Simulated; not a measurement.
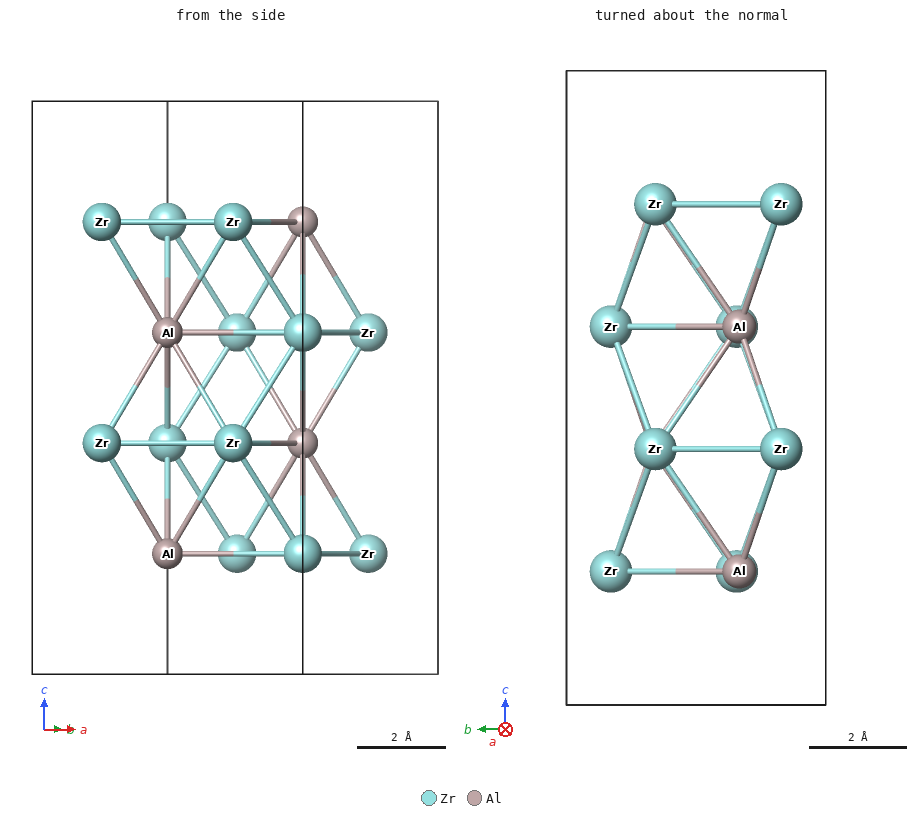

A ball-and-stick picture of a periodic slab, seen from the side and turned about the normal. The surface normal points up in side views; the box is the simulation cell.

The cell holds 12 Zr, 4 Al.

### What do the upper and lower surfaces expose?

The top face ends in Al and Zr, the bottom face in Al and Zr. The two faces are alike.

### What is the distance from the lowest to the highest atom?

About 8 Å from the lowest to the highest atom, with about 6 Å of vacuum to the next image.

### Go down through the slab and list the planes.

Four planes: Zr3Al / Zr3Al / Zr3Al / Zr3Al.

### What is bonded to what?

Zr takes two kinds of site: six a cell with six Zr and three Al (about 3.0 to 3.2 Å to Zr, 3.1 Å to Al); six a cell with eight Zr and four Al in a distorted anticuboctahedral arrangement (about 3.0 to 3.2 Å to Zr, 3.1 Å to Al). Al takes two kinds of site: two a cell with nine Zr at about 3.1 Å; two a cell with twelve Zr in an anticuboctahedral arrangement at about 3.1 Å. The contacts within bonding distance build Zr3Al layers parallel to the surface.

Origin of the cell: a structure listed in the Materials Project. The crystal was then opened or pressed together across a cut. The program was used for an electronic-structure calculation on it.

The PBE single point behind this (16 atoms in its input) needed 56 s (wall time) on 2 threads of Arm Neoverse V1, with a peak memory of 1.4 GiB. The command was `dft run input.yaml --threads 2 --pin off --max-ram 5120MiB --backend cpu --events-out ev --progress --plain --runs-dir out`. The host was shared, and the program was a development build.
